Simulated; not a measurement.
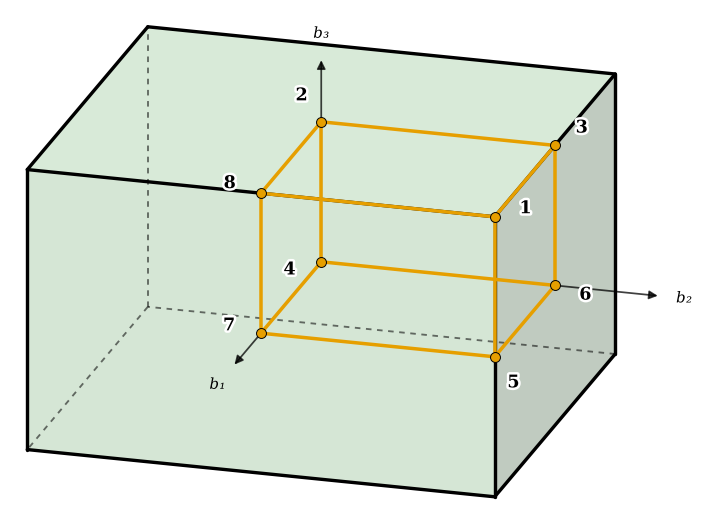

For SeO₂, coordinates from a relaxation with DFT, r2SCAN+rVV10, plane waves, PAW: the first Brillouin zone of a primitive orthorhombic lattice (oP; extended symbol oP1) is drawn with its special points numbered. All values are computed from the atomic coordinates in the standard setting (tolerance 0.002 Å).

a = 5.082 Å, b = 4.487 Å, c = 7.321 Å, α = 90.00°, β = 90.00°, γ = 90.00°.

Labels and path follow the convention of Hinuma et al. (2017), as computed by seekpath; the arrows show the directions of the reciprocal primitive vectors b₁, b₂, b₃, in which coordinates are given.

> Which special point is each number?

```tsv
no.	label	coordinates
1	R	(1/2, 1/2, 1/2)
2	Z	(0, 0, 1/2)
3	T	(0, 1/2, 1/2)
4	Γ	(0, 0, 0)
5	S	(1/2, 1/2, 0)
6	Y	(0, 1/2, 0)
7	X	(1/2, 0, 0)
8	U	(1/2, 0, 1/2)
```

The r2SCAN+rVV10 relaxation behind this (12 atoms in its input) took 2 min of wall time on one NVIDIA H100 GPU, with 2 threads of AMD EPYC 7R13 (Zen 3). The host was shared, and the program was a development build.
